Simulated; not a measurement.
**Geometry relaxation of C7H (part 3 of 3)**

The same run, continued: C7H (slab, 8 atoms in the cell); DFT PBEsol, scalar-relativistic, plane waves, PAW, spin-polarised; cutoff 420 eV, 12×12×1 k-mesh, Gaussian smearing of 0.05 eV, collinear spins. The structure derives from an entry of the Crystallography Open Database. The input holds or restrains some coordinates. It belongs to a series of runs on one base structure; here: CH put at a hollow C-C site.

Geometry of the input (Å; fractional positions):
```
2.4988  0.0000  0.0000
-1.2494  2.1640  0.0000
0.0000  0.0000  24.7835
C  0.6667  0.3333  0.3430
C  0.3333  0.6667  0.3641
C  0.3333  0.6667  0.4269
C  0.6667  0.3333  0.4403
C  0.6667  0.3333  0.5663
C  0.3333  0.6667  0.5665
C  0.0000  0.0000  0.5858
H  0.0000  0.0000  0.6302
```

Output, continued
```
Spin contamination: 0.0036 ħ² per cell (⟨S²⟩ above its minimum at these occupations)
Per-site moments (μB) at R_I (Å): [(0.3698123407520748, 0.6329536518824118), (-0.0021170995547952743, 0.6329536518824118), (0.06170322568079846, 0.6320640885524479), (0.002795969957853469, 0.6320640885524479), (0.01298893136050382, 0.6347809715690004), (0.004708797129526764, 0.6347809715690004), (0.020936689432526145, 0.45983631681143194), (0.0014202513739811236, 0.45983631681143194)]
Free energy (F): -1734.180998 eV
Harris-Foulkes:  -1734.180998 eV  (|F-HF|=9.62e-11)
Internal energy: -1734.179701 eV  (E = F + TS)
E sigma→0 (E₀):  -1734.180349 eV
Entropy (-TS):   -0.001297 eV (-0.162 meV/atom)
Fermi energy:    1.403326 eV
Dipole field:    D = 0.092207 V/Å  (p = 0.068291 e·Å, saw-weighted, corrected)
Work function:   Φ+ = 2.9065 eV   Φ− = 5.1917 eV
Levels:          The Fermi level and band energies are counted from a zero that moves with the ramp; work functions are not
--- Per-component energies (eV) ---
  E_band       = -214.673432
  E_kinetic    = 638.917478
  E_local      = -28003.486433  (includes V_loc(G=0)·N_el)
  E_nonlocal   = 190.002152
  E_hartree    = 13714.870160
  E_xc         = -341.986355
  E_vxc        = -425.860984  (∫ρ·V_xc dr)
  E_paw        = -665.702362  (= ΣΔE_a)
  E_vpaw       = -45.371066  (= ΣTr[D̂ρ^β])
  E_aug_tail   = -0.001198  (compensation charges beyond the density's cutoff)
  E_efield     = 0.003148  (sawtooth field / dipole correction)
  E_vefield    = 1.386185  (∫n·V_field dr)
  E_ewald      = 12733.056005
  E_core_change = 0.147704  (= ΣΔE_core)
  E_smearing   = -0.001297  (= −TS)
  E_closure    = -0.000000  (closes the sum)
  Σ components = -1734.180998   (vs F -1734.180998, Δ=0.00e0)
--- Forces (eV/Å), atoms counted from 1 ---
  atom   1  C      0.00000000     0.00000000     3.28751064
  atom   2  C     -0.00000000    -0.00000000    -3.85084156
  atom   3  C      0.00000000    -0.00000000     0.56217299
  atom   4  C      0.00000000     0.00000000    -0.00006786
  atom   5  C     -0.00000000     0.00000000     0.00190048
  atom   6  C      0.00000000    -0.00000000    -0.00070601
  atom   7  C     -0.00000000    -0.00000000     0.00249105
  atom   8  H      0.00000000    -0.00000000    -0.00250420
  max |Σ_I F_I| component: 4.45e-5 eV/Å
--- Band table (eV; the first three rows and the last of 38) ---
  k-point 0 ↑: bands = ["-20.3871", "-18.7648", "-16.5167", "-13.0692", "-10.3872", "-6.9907", "-3.2781", "-1.6818", "-1.6818", "-0.4836", "-0.4836", "0.4179", "0.6524", "0.6524", "2.9737", "4.5718", "5.0973", "5.0973", "5.4976", "6.2232", "6.6420", "6.9330", "6.9330"]
  k-point 1 ↑: bands = ["-20.2136", "-18.5930", "-16.3509", "-12.9035", "-10.2374", "-6.8525", "-3.2258", "-2.4943", "-2.0400", "-1.3353", "-0.8348", "-0.1475", "0.3222", "0.5425", "3.0845", "4.4842", "4.8499", "5.1075", "5.6500", "6.3714", "6.7049", "7.0163", "7.3601"]
  k-point 2 ↑: bands = ["-19.6951", "-18.0796", "-15.8551", "-12.4129", "-9.8031", "-6.4646", "-4.5774", "-3.3703", "-2.8580", "-2.7875", "-1.9007", "-1.6378", "-0.4420", "0.5241", "2.7937", "3.8713", "4.9231", "5.1782", "5.8697", "6.6498", "7.1053", "7.2575", "8.2898"]
  k-point 18 ↓: bands = ["-13.1825", "-13.0289", "-11.4598", "-11.0139", "-10.0445", "-9.2880", "-9.1977", "-8.8826", "-7.5385", "-6.5216", "-5.1082", "-4.7221", "-3.2119", "-0.5834", "-0.4579", "2.7320", "3.6553", "6.5877", "10.2404", "10.3653", "10.5093", "11.7923", "12.3981"]
--- Relaxed structure (13 steps of the walk, 13 accepted, 0 SCFs on fresh bases) ---
  F+E_penalty+E_count = -1734.18099771 eV   max|allowed force component| = 2.504e-3 eV/Å
  atoms:
    - { symbol: C, position: [0.6666666666666665, 0.33333333333333326, 0.34297080709999994] }
    - { symbol: C, position: [0.33333333333333326, 0.6666666666666665, 0.36405805519999995] }
    - { symbol: C, position: [0.33333333333333326, 0.6666666666666665, 0.42691464059999995] }
    - { symbol: C, position: [0.6666666666666665, 0.33333333333333326, 0.44774502347544354] }
    - { symbol: C, position: [0.6666666666666665, 0.33333333333333326, 0.5108589121260774] }
    - { symbol: C, position: [0.33333333333333326, 0.6666666666666665, 0.5324653283355062] }
    - { symbol: C, position: [4.878627269378336e-18, 1.5360214900131227e-33, 0.5924818115371069] }
    - { symbol: H, position: [5.315661517231351e-18, 2.832555324766102e-32, 0.6374616140969598] }
--- Löwdin populations: 8 sites ---
  site symbol       q [e]    m [muB]
     0      C      3.9466     0.9039
     1      C      4.0074    -0.0616
     2      C      3.9790     0.1139
     3      C      3.9826    -0.0011
     4      C      3.9713     0.0223
     5      C      3.8911     0.0052
     6      C      4.2556     0.0929
     7      H      0.8046     0.0019
  spilling = 0.005574 (of n_electrons = 29.000000)
```

File populations.tsv
```
# site	symbol	l	j	q_up	q_dn
# orbitals = lowdin
# n_electrons = 29.000000
# spilling = 0.005574
0	C	0_2S	-	0.590617	0.461157
0	C	1_2P	-	1.834655	1.060170
1	C	0_2S	-	0.466688	0.476860
1	C	1_2P	-	1.506247	1.557627
2	C	0_2S	-	0.485742	0.465063
2	C	1_2P	-	1.560713	1.467474
3	C	0_2S	-	0.472937	0.470543
3	C	1_2P	-	1.517797	1.521331
4	C	0_2S	-	0.483437	0.480420
4	C	1_2P	-	1.513388	1.494106
5	C	0_2S	-	0.494714	0.491917
5	C	1_2P	-	1.453432	1.451054
6	C	0_2S	-	0.749355	0.731461
6	C	1_2P	-	1.424887	1.349923
7	H	0_1S	-	0.403287	0.401342
```

Trajectory as extended XYZ (Å, eV, eV/Å), 13 frames, from step=1 to step=13
```
8
Lattice="2.4988 0.0000 0.0000 -1.2494 2.1640 0.0000 0.0000 0.0000 24.7835" Properties=species:S:1:pos:R:3:forces:R:3 step=1 energy=-1724.79184
C     1.2494    0.7213    8.5000    0.0000   0.0000   3.5908
C     0.0000    1.4427    9.0226    0.0000   0.0000  -6.9689
C     0.0000    1.4427   10.5804    0.0000   0.0000   2.8698
C     1.2494    0.7213   10.9114    0.0000   0.0000   0.5372
C     1.2494    0.7213   14.0346    0.0000   0.0000  -5.8332
C     0.0000    1.4427   14.0390    0.0000   0.0000  -5.5791
C     0.0000    0.0000   14.5190    0.0000   0.0000  10.3519
H     0.0000    0.0000   15.6190    0.0000   0.0000   1.0314
8
Lattice="2.4988 0.0000 0.0000 -1.2494 2.1640 0.0000 0.0000 0.0000 24.7835" Properties=species:S:1:pos:R:3:forces:R:3 step=2 energy=-1725.92831
C     1.2494    0.7213    8.5000    0.0000   0.0000   3.6306
C     0.0000    1.4427    9.0226    0.0000   0.0000  -6.8127
C     0.0000    1.4427   10.5804    0.0000   0.0000   3.0151
C     1.2494    0.7213   10.9285    0.0000   0.0000   0.1179
C     1.2494    0.7213   13.9099    0.0000   0.0000  -5.0452
C     0.0000    1.4427   13.9160    0.0000   0.0000  -4.6854
C     0.0000    0.0000   14.5002    0.0000   0.0000   9.6547
H     0.0000    0.0000   15.6190    0.0000   0.0000   0.1239
8
Lattice="2.4988 0.0000 0.0000 -1.2494 2.1640 0.0000 0.0000 0.0000 24.7835" Properties=species:S:1:pos:R:3:forces:R:3 step=3 energy=-1728.21733
C     1.2494    0.7213    8.5000    0.0000   0.0000   3.6030
C     0.0000    1.4427    9.0226    0.0000   0.0000  -6.8825
C     0.0000    1.4427   10.5804    0.0000   0.0000   2.9106
C     1.2494    0.7213   10.9249    0.0000   0.0000   0.1776
C     1.2494    0.7213   13.7150    0.0000   0.0000  -2.7080
C     0.0000    1.4427   13.7321    0.0000   0.0000  -2.0811
C     0.0000    0.0000   14.6749    0.0000   0.0000   1.6684
H     0.0000    0.0000   15.6947    0.0000   0.0000   3.3121
8
Lattice="2.4988 0.0000 0.0000 -1.2494 2.1640 0.0000 0.0000 0.0000 24.7835" Properties=species:S:1:pos:R:3:forces:R:3 step=4 energy=-1730.20766
C     1.2494    0.7213    8.5000    0.0000   0.0000   3.6088
C     0.0000    1.4427    9.0226    0.0000   0.0000  -6.9890
C     0.0000    1.4427   10.5804    0.0000   0.0000   2.6613
C     1.2494    0.7213   10.9315    0.0000   0.0000   0.9472
C     1.2494    0.7213   13.5193    0.0000   0.0000  -3.7701
C     0.0000    1.4427   13.5601    0.0000   0.0000  -1.1218
C     0.0000    0.0000   14.8638    0.0000   0.0000   0.9756
H     0.0000    0.0000   15.8851    0.0000   0.0000   3.6877
8
Lattice="2.4988 0.0000 0.0000 -1.2494 2.1640 0.0000 0.0000 0.0000 24.7835" Properties=species:S:1:pos:R:3:forces:R:3 step=5 energy=-1731.95521
C     1.2494    0.7213    8.5000    0.0000   0.0000   3.3680
C     0.0000    1.4427    9.0226    0.0000   0.0000  -5.7956
C     0.0000    1.4427   10.5804    0.0000   0.0000   1.9737
C     1.2494    0.7213   10.9731    0.0000   0.0000   1.3460
C     1.2494    0.7213   13.3245    0.0000   0.0000  -4.9194
C     0.0000    1.4427   13.4312    0.0000   0.0000  -0.4064
C     0.0000    0.0000   14.9953    0.0000   0.0000   2.0432
H     0.0000    0.0000   16.0577    0.0000   0.0000   2.3910
8
Lattice="2.4988 0.0000 0.0000 -1.2494 2.1640 0.0000 0.0000 0.0000 24.7835" Properties=species:S:1:pos:R:3:forces:R:3 step=6 energy=-1733.21653
C     1.2494    0.7213    8.5000    0.0000   0.0000   3.2719
C     0.0000    1.4427    9.0226    0.0000   0.0000  -5.2266
C     0.0000    1.4427   10.5804    0.0000   0.0000   2.3420
C     1.2494    0.7213   11.0222    0.0000   0.0000   0.8212
C     1.2494    0.7213   13.1298    0.0000   0.0000  -3.2548
C     0.0000    1.4427   13.3550    0.0000   0.0000  -0.1334
C     0.0000    0.0000   15.1034    0.0000   0.0000   0.2065
H     0.0000    0.0000   16.1738    0.0000   0.0000   1.9728
8
Lattice="2.4988 0.0000 0.0000 -1.2494 2.1640 0.0000 0.0000 0.0000 24.7835" Properties=species:S:1:pos:R:3:forces:R:3 step=7 energy=-1733.81582
C     1.2494    0.7213    8.5000    0.0000   0.0000   3.2677
C     0.0000    1.4427    9.0226    0.0000   0.0000  -4.5056
C     0.0000    1.4427   10.5804    0.0000   0.0000   2.1861
C     1.2494    0.7213   11.0707    0.0000   0.0000   0.6609
C     1.2494    0.7213   12.9352    0.0000   0.0000  -1.4453
C     0.0000    1.4427   13.2932    0.0000   0.0000  -0.3943
C     0.0000    0.0000   15.1368    0.0000   0.0000  -0.3964
H     0.0000    0.0000   16.2413    0.0000   0.0000   0.6251
8
Lattice="2.4988 0.0000 0.0000 -1.2494 2.1640 0.0000 0.0000 0.0000 24.7835" Properties=species:S:1:pos:R:3:forces:R:3 step=8 energy=-1733.99570
C     1.2494    0.7213    8.5000    0.0000   0.0000   3.2359
C     0.0000    1.4427    9.0226    0.0000   0.0000  -3.8780
C     0.0000    1.4427   10.5804    0.0000   0.0000   1.6434
C     1.2494    0.7213   11.1126    0.0000   0.0000  -0.6129
C     1.2494    0.7213   12.7405    0.0000   0.0000   0.7550
C     0.0000    1.4427   13.1907    0.0000   0.0000  -0.3848
C     0.0000    0.0000   15.0644    0.0000   0.0000  -0.4883
H     0.0000    0.0000   16.1965    0.0000   0.0000  -0.2707
8
Lattice="2.4988 0.0000 0.0000 -1.2494 2.1640 0.0000 0.0000 0.0000 24.7835" Properties=species:S:1:pos:R:3:forces:R:3 step=9 energy=-1734.07134
C     1.2494    0.7213    8.5000    0.0000   0.0000   3.1575
C     0.0000    1.4427    9.0226    0.0000   0.0000  -4.0815
C     0.0000    1.4427   10.5804    0.0000   0.0000   0.1120
C     1.2494    0.7213   11.0666    0.0000   0.0000   0.6321
C     1.2494    0.7213   12.6881    0.0000   0.0000  -0.4041
C     0.0000    1.4427   13.1076    0.0000   0.0000   0.8953
C     0.0000    0.0000   14.8745    0.0000   0.0000  -0.2705
H     0.0000    0.0000   15.9965    0.0000   0.0000  -0.0365
8
Lattice="2.4988 0.0000 0.0000 -1.2494 2.1640 0.0000 0.0000 0.0000 24.7835" Properties=species:S:1:pos:R:3:forces:R:3 step=10 energy=-1734.16827
C     1.2494    0.7213    8.5000    0.0000   0.0000   3.2989
C     0.0000    1.4427    9.0226    0.0000   0.0000  -3.8066
C     0.0000    1.4427   10.5804    0.0000   0.0000   0.6569
C     1.2494    0.7213   11.1042    0.0000   0.0000  -0.5738
C     1.2494    0.7213   12.6579    0.0000   0.0000  -0.2993
C     0.0000    1.4427   13.1629    0.0000   0.0000   0.6250
C     0.0000    0.0000   14.6803    0.0000   0.0000   0.2553
H     0.0000    0.0000   15.8012    0.0000   0.0000  -0.1556
8
Lattice="2.4988 0.0000 0.0000 -1.2494 2.1640 0.0000 0.0000 0.0000 24.7835" Properties=species:S:1:pos:R:3:forces:R:3 step=11 energy=-1734.18065
C     1.2494    0.7213    8.5000    0.0000   0.0000   3.2880
C     0.0000    1.4427    9.0226    0.0000   0.0000  -3.8583
C     0.0000    1.4427   10.5804    0.0000   0.0000   0.5845
C     1.2494    0.7213   11.0959    0.0000   0.0000   0.1020
C     1.2494    0.7213   12.6661    0.0000   0.0000  -0.0840
C     0.0000    1.4427   13.2000    0.0000   0.0000  -0.0233
C     0.0000    0.0000   14.6908    0.0000   0.0000   0.0152
H     0.0000    0.0000   15.8065    0.0000   0.0000  -0.0259
8
Lattice="2.4988 0.0000 0.0000 -1.2494 2.1640 0.0000 0.0000 0.0000 24.7835" Properties=species:S:1:pos:R:3:forces:R:3 step=12 energy=-1734.18093
C     1.2494    0.7213    8.5000    0.0000   0.0000   3.2870
C     0.0000    1.4427    9.0226    0.0000   0.0000  -3.8496
C     0.0000    1.4427   10.5804    0.0000   0.0000   0.5456
C     1.2494    0.7213   11.0966    0.0000   0.0000  -0.0212
C     1.2494    0.7213   12.6586    0.0000   0.0000   0.0616
C     0.0000    1.4427   13.1960    0.0000   0.0000  -0.0183
C     0.0000    0.0000   14.6813    0.0000   0.0000   0.0070
H     0.0000    0.0000   15.7964    0.0000   0.0000  -0.0120
8
Lattice="2.4988 0.0000 0.0000 -1.2494 2.1640 0.0000 0.0000 0.0000 24.7835" Properties=species:S:1:pos:R:3:forces:R:3 step=13 energy=-1734.18100
C     1.2494    0.7213    8.5000    0.0000   0.0000   3.2875
C     0.0000    1.4427    9.0226    0.0000   0.0000  -3.8508
C     0.0000    1.4427   10.5804    0.0000   0.0000   0.5622
C     1.2494    0.7213   11.0967    0.0000   0.0000  -0.0001
C     1.2494    0.7213   12.6608    0.0000   0.0000   0.0019
C     0.0000    1.4427   13.1963    0.0000   0.0000  -0.0007
C     0.0000    0.0000   14.6837    0.0000   0.0000   0.0025
H     0.0000    0.0000   15.7985    0.0000   0.0000  -0.0025
```

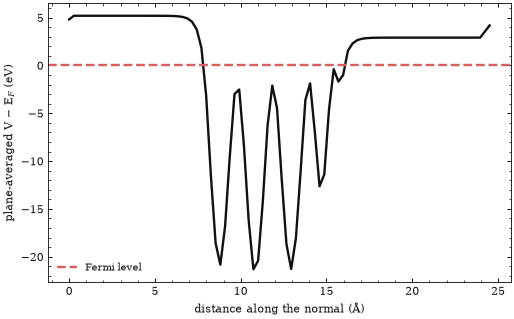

Figure 1. Plane average of the electrostatic potential energy of an electron across the cell, from the Fermi level. The vacuum level lies 2.91 eV above the Fermi level on the upper side and 5.19 eV on the lower.

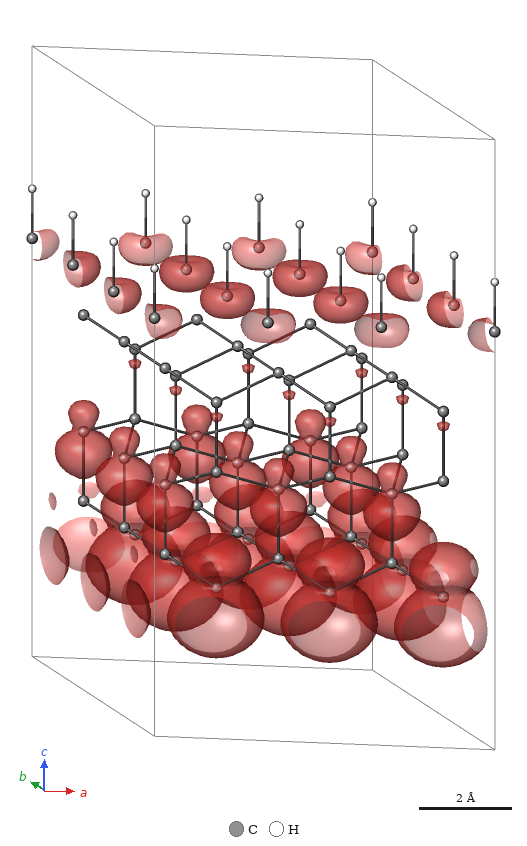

Figure 2. Isosurface of the magnetisation density (up minus down) at +0.03 e/Å³ (red), seen slightly off an axis. Sticks mark near contacts. The largest spin moments sit on C: +0.4 μB in one cell of 8 atoms: a single local moment. The cell of the calculation (8 atoms) carries 1.1 μB net. The plotted fields are those of the smooth pseudo-waves, so they aren't physical inside the PAW spheres.

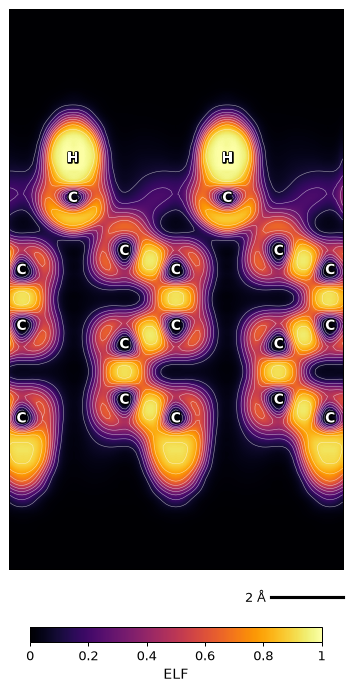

Figure 3. ELF on the (110) plane of the calculation cell, a cut from vacuum to vacuum.

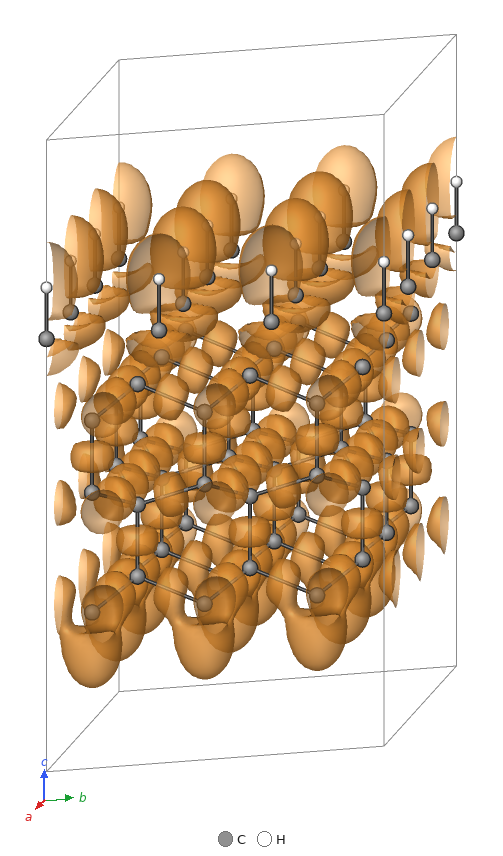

Figure 4. Isosurface of the ELF at 0.75 (orange), seen slightly off an axis. Core shells and regions of very low density are left out. Sticks mark near contacts. Profiles from the grid: C–H (1.11 Å): the ELF climbs to about 1 towards the hydrogen (a covalent bond by its length). C–C (1.53 Å): the ELF peaks at about 0.95 between the atoms (localised, shared-pair bonding).

The PBEsol relaxation behind this (8 atoms in its input) took 70 s (wall time) on 2 threads of Intel Xeon 6975P-C (Granite Rapids), with a peak memory of 0.51 GiB. The command was `dft run input.yaml --threads 2 --pin off --max-ram 5120MiB --backend cpu --events-out ev --progress --plain --runs-dir out`. The host was shared, and the program was a development build.
